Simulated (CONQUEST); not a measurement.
Run report: HfTc, single-point calculation

The run: single-point calculation of HfTc (Pm-3m, 2 atoms in the cell). Method and program: Kohn-Sham DFT of a periodic cell, PBE, PseudoDojo NC PBE, no spin polarisation (CONQUEST 1.3).

The structure derives from an entry of the Crystallography Open Database.

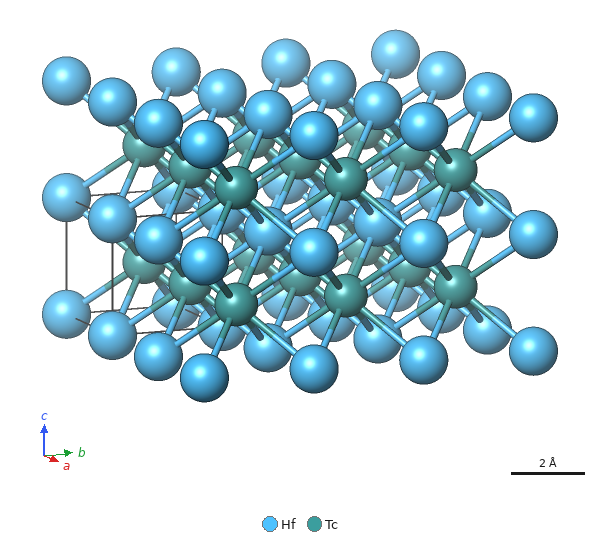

Figure 1. The structure as given in the input (ball-and-stick view of the cell of the calculation, repeated 3 × 3 × 2, seen slightly off an axis).

Input file
```
IO.Title HfTc
IO.Coordinates coords.dat
IO.FractionalAtomicCoords T
IO.Iprint 2
IO.Iprint_init 1
General.NumberOfSpecies 2
General.PseudopotentialType hamann
AtomMove.TypeOfRun static
AtomMove.FullStress T
Grid.GridCutoff 120
DM.SolutionMethod diagon
Diag.MPMesh T
Diag.GammaCentred T
Diag.MPMeshX 8
Diag.MPMeshY 8
Diag.MPMeshZ 8
Diag.kT 0.00183747
minE.SCTolerance 1e-6
SC.MaxIters 100
IO.AtomChargeOutput T
IO.DumpChargeDensity T
IO.DumpESPot T
%block ChemicalSpeciesLabel
1 178.490 Hf
2 98.910 Tc
%endblock
```

Machine: 1 thread of Intel Xeon @ 2.90GHz (Ice Lake), 16 GiB of memory available, shared host.

Run as:
```bash
OMP_NUM_THREADS=1 Conquest
```

The program's output
```
Simulation cell dimensions:     6.1794 a0 x     6.1794 a0 x     6.1794 a0

      Atomic coordinates (a0)
         Atom         X         Y         Z  Species
            1    0.0000    0.0000    0.0000        1
            2    3.0897    3.0897    3.0897        2

         Monkhorst-Pack mesh:   8 x   8 x   8 gamma-centred
        This calculation includes non-local pseudopotentials,
         with a maximum core radius of      8.28664387

    Job title: HfTc
    Job to be run: static calculation

    Ground state search:
      Support functions represented with PAO basis
      1:1 PAO to SF mapping
      Non-spin-polarised electrons
      Solving for the K matrix using diagonalisation
      Using Fermi-Dirac smearing

    Integration grid size:     32 x   32 x   32

    Integration grid spacing:  0.193 a0 x 0.193 a0 x 0.193 a0

    Number of species:  2
    --------------------------------------------------------
    |   #  mass (au)  Charge (e)  SF Rad (a0)  NSF  Label  |
    --------------------------------------------------------
    |   1    178.490      12.000        8.497   19  Hf     |
    |   2     98.910      15.000        7.917   19  Tc     |
    --------------------------------------------------------
          SCF tolerance:                 0.00000100
          SCF iterations:               100

    The functional used will be GGA PBE96

           radial cut-off to be used is taken to be max PAO cut-off radius for this species:    8.286644

           greatest ang. mom. for making density from PAOs:  2

           radial cut-off to be used is taken to be max PAO cut-off radius for this species:    7.642177

           greatest ang. mom. for making density from PAOs:  2
    Minimum blocs/proc is      512. Maximum blocs/proc is      512
    set_atom_dens: In set_atomic_density, electrons :      27.000000000000
 matrix_size & matrix_size_padH =           38          38

    Screened ion int: energy:    -102.511566226921 Ha

    new_SC_potl: Starting.  Tolerance:  0.10000E-05

    PulayMixSC: Starting Pulay mixing, A_up =  0.500 A_dn =  0.500
    PulayMixSC: Spin non-polarised calculation.
          Harris-Foulkes Energy            :      -141.295702272498005 Ha
          GroundState Energy (E-(1/2)TS)   :      -141.296087867370204 Ha
          Free Energy (E-TS)               :      -141.296473462242403 Ha
          DFT Total Energy                 :      -141.192793095229490 Ha
          Total number of electrons        :        27.000000000000373
    PulayMixSC: Pulay iteration     1 residual:              0.44122E-02
          Harris-Foulkes Energy            :      -141.345937663739988 Ha
          GroundState Energy (E-(1/2)TS)   :      -141.346198453650061 Ha
          Free Energy (E-TS)               :      -141.346459243560133 Ha
          DFT Total Energy                 :      -140.872870244342522 Ha
          Total number of electrons        :        27.000022505851000
    PulayMixSC: Pulay iteration     2 residual:              0.87173E-02
          Harris-Foulkes Energy            :      -141.273355777041274 Ha
          GroundState Energy (E-(1/2)TS)   :      -141.273666787046494 Ha
          Free Energy (E-TS)               :      -141.273977797051714 Ha
          DFT Total Energy                 :      -141.272178312613079 Ha
          Total number of electrons        :        27.000026264476418
    PulayMixSC: Pulay iteration     3 residual:              0.11192E-02
          Harris-Foulkes Energy            :      -141.272756241070226 Ha
          GroundState Energy (E-(1/2)TS)   :      -141.273064705541998 Ha
          Free Energy (E-TS)               :      -141.273373170013770 Ha
          DFT Total Energy                 :      -141.272570948131829 Ha
          Total number of electrons        :        27.000044459669848
    PulayMixSC: Pulay iteration     4 residual:              0.26654E-03
          Harris-Foulkes Energy            :      -141.272655641636106 Ha
          GroundState Energy (E-(1/2)TS)   :      -141.272966736495363 Ha
          Free Energy (E-TS)               :      -141.273277831354619 Ha
          DFT Total Energy                 :      -141.272564850459645 Ha
          Total number of electrons        :        27.000044761025023
    PulayMixSC: Pulay iteration     5 residual:              0.13964E-03
          Harris-Foulkes Energy            :      -141.272651770469452 Ha
          GroundState Energy (E-(1/2)TS)   :      -141.272958150584230 Ha
          Free Energy (E-TS)               :      -141.273264530699009 Ha
          DFT Total Energy                 :      -141.272651310822198 Ha
          Total number of electrons        :        27.000047127825706
    PulayMixSC: Pulay iteration     6 residual:              0.10439E-04
          Harris-Foulkes Energy            :      -141.272650974232221 Ha
          GroundState Energy (E-(1/2)TS)   :      -141.272957693220860 Ha
          Free Energy (E-TS)               :      -141.273264412209500 Ha
          DFT Total Energy                 :      -141.272650955028723 Ha
          Total number of electrons        :        27.000047408805106
    PulayMixSC: Pulay iteration     7 residual:              0.29142E-05
          Harris-Foulkes Energy            :      -141.272651442162157 Ha
          GroundState Energy (E-(1/2)TS)   :      -141.272958117705059 Ha
          Free Energy (E-TS)               :      -141.273264793247932 Ha
          DFT Total Energy                 :      -141.272651442059782 Ha
          Total number of electrons        :        27.000047556164322
    PulayMixSC: Pulay iteration     8 residual:              0.18643E-06
    PulayMixSC: Reached SCF tolerance of  0.18643E-06 after      8 iterations
      | Number of electrons      =        27.000048
      |* band energy as 2Tr[K.H] =       -32.813984541159464 Ha
      |  screened ion-ion energy =      -102.511566226921062 Ha
      |  Ha correction           =         0.420671499258226 Ha
      |  XC correction           =        -6.367771921803285 Ha
      | GS Energy as E-(1/2)TS   =      -141.272958117705059 Ha
      | Free Energy as E-TS      =      -141.273264793247932 Ha
      |* Harris-Foulkes energy   =      -141.272651442162157 Ha
      |* DFT total energy        =      -141.272651442059782 Ha
      |  estimated accuracy      =        -0.000000000102375 Ha

    force: Forces on atoms (Ha/a0)
    force:  Atom   X              Y              Z
    force:     1  -0.0000000000  -0.0000000000  -0.0000000000
    force:     2   0.0000000000   0.0000000000  -0.0000000000

    force: Maximum force :        0.00000000(Ha/a0) on atom         2 in z direction
    force: Force Residual:        0.00000000 Ha/a0
    force: Total stress:         -0.87966291     0.00000000     0.00000000 GPa
                             0.00000000    -0.87966291     0.00000000
                             0.00000000     0.00000000    -0.87966291
    force: Average pressure:      0.87966291 GPa

    force: Finished force
    get_E_and_F: Change in energy during last step of electronic optimisation: -0.46793E-06

    BIBLIOGRAPHY: Please consider citing the following references in the conquest.bib file

    CONQUEST:         Bowler2002pt, Miyazaki2004, Nakata2020
    Basis:            Bowler2019
    DM:               Bowler:2006xr
    Pseudopotentials: Hamann2013, Bowler2019
    XC functional:    Perdew1996
```

Key numbers

| quantity | value |
| --- | --- |
| outcome | converged |
| space group (tolerance 0.01 Å) | Pm-3m (221) |
| electrons treated | 27 |
| free energy | −3844.2414 eV |
| Fermi energy | −7.829 eV |
| gap on the k-point mesh | none (metallic) |
| pressure | 0.88 GPa |
| largest force (length of the vector) | under 0.001 eV/Å |
| wall time | 2 min |
| peak memory | 0.53 GiB |

Notes

Spin–orbit coupling is left out, which matters for Hf.
